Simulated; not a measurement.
**A series of single points on HfN**

System: HfN (Imm2, 2 atoms in the cell).
Method: DFT PBE, scalar-relativistic, plane waves, PAW, no spin polarisation.

The 6 runs differ only in the geometry, by a shift of atoms along one path in a fixed cell. The shift s is measured from run 4: Hf1 moves along the Cartesian direction (0.00, 0.00, 1.00). The structure derives from a Materials Project entry.

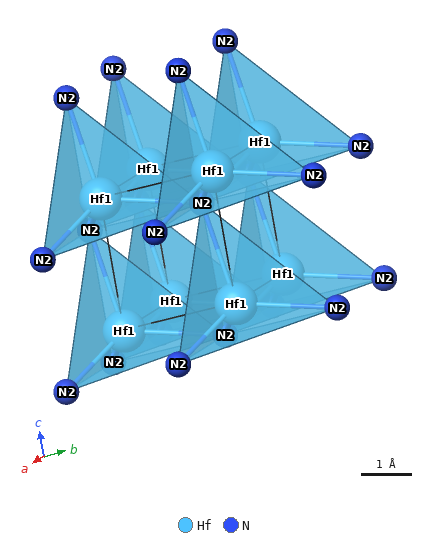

Figure 1. The structure of run 4 (polyhedral view of the cell of the calculation, seen slightly off an axis; polyhedra are completed across the faces of the cell; atoms are numbered from 1 in the order of the input).

## Input of run 4
```yaml
crystal:
  lattice:
    - [0.0, 2.454822, 2.454822]
    - [2.454822, 0.0, 2.454822]
    - [2.454822, 2.454822, 0.0]
  atoms:
    - { symbol: Hf, position: [0.0076380283, 0.0076380283, -0.0076380283] }
    - { symbol: "N", position: [0.75, 0.75, 0.75] }
basis:
  ecutwfc: 420
kpoints:
  mp_grid: { grid: [16, 16, 16] }
hamiltonian:
  xc: pbe
scf:
  occupations: { method: gaussian, width: 0.15 }
output:
  forces: true
  stress: true
  eigenvalues: true
```

Command:
```bash
dft run input.yaml --threads 1 --pin off --max-ram 2560MiB --backend cpu --events-out ev --progress --plain --runs-dir out
```

Lattice vectors (Å) and fractional positions of run 4:
```
   0.000000    2.454822    2.454822
   2.454822    0.000000    2.454822
   2.454822    2.454822    0.000000
Hf  0.007638  0.007638 -0.007638
N   0.750000  0.750000  0.750000
```

Run 2 differs from it as follows:
```diff
-    - { symbol: Hf, position: [0.0076380283, 0.0076380283, -0.0076380283] }
+    - { symbol: Hf, position: [-0.0101840378, -0.0101840378, 0.0101840378] }
```

## Results, with one run withheld

```csv
run,shift s of Hf1 (Å),"free energy per atom, from the lowest run given (meV)",pressure (GPa),force along the path (eV/Å)
1,−0.1375,28.65,1.73,1.168
2,−0.0875,?,?,?
3,−0.0250,0.00,0.74,−0.148
4,0.0000,3.66,0.87,−0.437
5,0.0250,10.92,1.12,−0.725
6,0.0500,21.81,1.49,−1.019
```

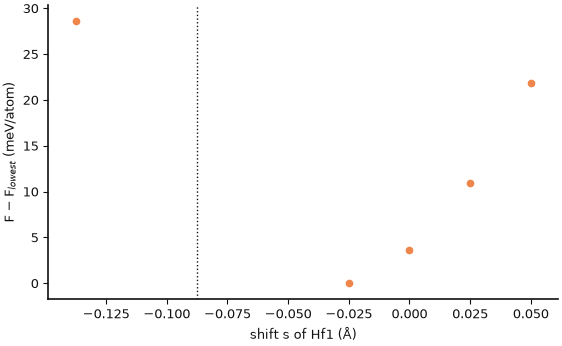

Figure 2. Free energy per atom of the runs given; the dotted line marks run 2.

Estimate the energy of run 2 from the others.

A cubic polynomial in the coordinate, fitted to the 5 runs given, misses them by at most 0.01 meV per atom. With x = s + 0.0175, it reads F = 0.71711 + 117.04 x + 2902.4 x² − 106.08 x³ (meV per atom). At run 2 it gives 6.78 meV per atom, and the run itself gives 6.84. The slope of the fit gives a force −dF/ds of 0.582 eV/Å along the path (summed over the atoms that move), and the printed forces give 0.580 eV/Å. The fit has its minimum at s = −0.0376 Å.

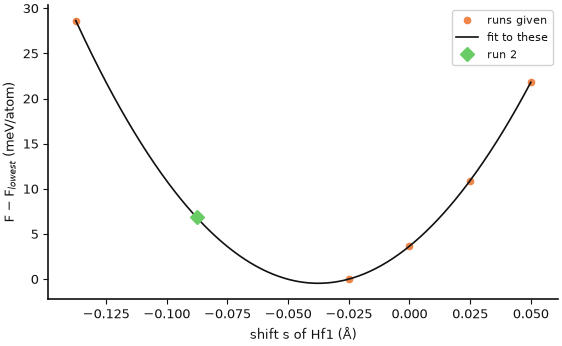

Figure 3. The fit and the withheld run.

## Output, shortened to warnings, some set-up lines, iterations and results (run 2)
```
Basis set: ecut = 420 eV, 561 PW (Γ), exchange–correlation on 48×48×48 points (8 copies of the dense FFT grid, shifted against one another)
Symmetry: 4 space group operations
k-points: 621 of 4096 (time reversal used)
Initial density: superposition of atomic densities (neutral atoms: chi_scale 0, normalization atom), corrected by the library's trained network
[...]
SCF iter   1: F=—  HF=-16108.183242 eV  |F-HF|=—  |Δ(HF+E_count)|=         —  Δρ=6.20e-3  dr2=1.11e-2  ethr=1.77e-3  ⟨swp⟩=4.2  Hψ=47794  notcnv=0
SCF iter   2: F=—  HF=-16108.181564 eV  |F-HF|=—  |Δ(HF+E_count)|=   1.68e-3  Δρ=2.15e-3  dr2=1.07e-3  ethr=3.59e-5  ⟨swp⟩=1.7  Hψ=17986  notcnv=0
SCF iter   3: F=—  HF=-16108.181862 eV  |F-HF|=—  |Δ(HF+E_count)|=   2.98e-4  Δρ=1.17e-3  dr2=3.98e-4  ethr=3.46e-6  ⟨swp⟩=2.1  Hψ=17333  notcnv=0
SCF iter   4: F=—  HF=-16108.182037 eV  |F-HF|=—  |Δ(HF+E_count)|=   1.75e-4  Δρ=5.75e-4  dr2=1.14e-4  ethr=1.28e-6  ⟨swp⟩=2.0  Hψ=21709  notcnv=0
SCF iter   5: F=—  HF=-16108.182042 eV  |F-HF|=—  |Δ(HF+E_count)|=   4.93e-6  Δρ=2.63e-4  dr2=1.86e-5  ethr=3.69e-7  ⟨swp⟩=2.1  Hψ=18912  notcnv=0
SCF iter   6: F=—  HF=-16108.182042 eV  |F-HF|=—  |Δ(HF+E_count)|=   8.52e-7  Δρ=4.73e-5  dr2=4.67e-7  ethr=6.00e-8  ⟨swp⟩=2.0  Hψ=15151  notcnv=0
SCF iter   7: F=—  HF=-16108.182042 eV  |F-HF|=—  |Δ(HF+E_count)|=   2.58e-7  Δρ=1.26e-5  dr2=3.19e-8  ethr=3.23e-10  ⟨swp⟩=6.9  Hψ=61609  notcnv=0
SCF iter   8: F=-16108.182042 eV  HF=-16108.182042 eV  |F-HF|=7.42e-10  |Δ(HF+E_count)|=   6.59e-8  Δρ=3.39e-6  dr2=3.73e-9  ethr=1.03e-10  ⟨swp⟩=4.9  Hψ=46117  notcnv=0
SCF 1 converged in 8 iterations: F = -16108.182042 eV  dr2 = 3.73e-9
SCF converged after 8 iterations
Free energy (F): -16108.182042 eV
Harris-Foulkes:  -16108.182042 eV  (|F-HF|=7.42e-10)
Internal energy: -16108.174518 eV  (E = F + TS)
E sigma→0 (E₀):  -16108.178280 eV
Entropy (-TS):   -0.007524 eV (-3.762 meV/atom)
Fermi energy:    17.867130 eV
--- Per-component energies (eV) ---
  E_band       = 4.963164
  E_kinetic    = 553.624142
  E_local      = -5648.428842  (includes V_loc(G=0)·N_el)
  E_nonlocal   = -1197.938293
  E_hartree    = 2618.355832
  E_xc         = -360.155086
  E_vxc        = -342.644691  (∫ρ·V_xc dr)
  E_paw        = -7054.997851  (= ΣΔE_a)
  E_vpaw       = 1403.640608  (= ΣTr[D̂ρ^β])
  E_aug_tail   = 0.000095  (compensation charges beyond the density's cutoff)
  E_ewald      = -5018.634513
  E_smearing   = -0.007524  (= −TS)
  E_closure    = -0.000000  (closes the sum)
  Σ components = -16108.182042   (vs F -16108.182042, Δ=0.00e0)
--- Forces (eV/Å), atoms counted from 1 ---
  atom   1  Hf    -0.00000000     0.00000000     0.58032279
  atom   2  N      0.00000000     0.00000000    -0.58029728
  max |Σ_I F_I| component: 2.55e-5 eV/Å
--- Stress (GPa, compression-positive) ---
        1.034782       2.774077      -0.000000
        2.774077       1.034782       0.000000
        0.000000       0.000000       0.866876
  P = ⅓ Tr σ = 0.9788 GPa (9.788 kbar)
```

Notes: Spin–orbit coupling is left out, which matters for Hf. The cell holds an odd number of electrons but the run has no spin polarisation.

Run times: 6 timed runs behind this (PBE single point; inputs of 2 atoms) took 37 to 51 s of wall time each (median 44 s), on one thread of Intel Xeon at 2.7 GHz. The hosts were shared, and the program was a development build.
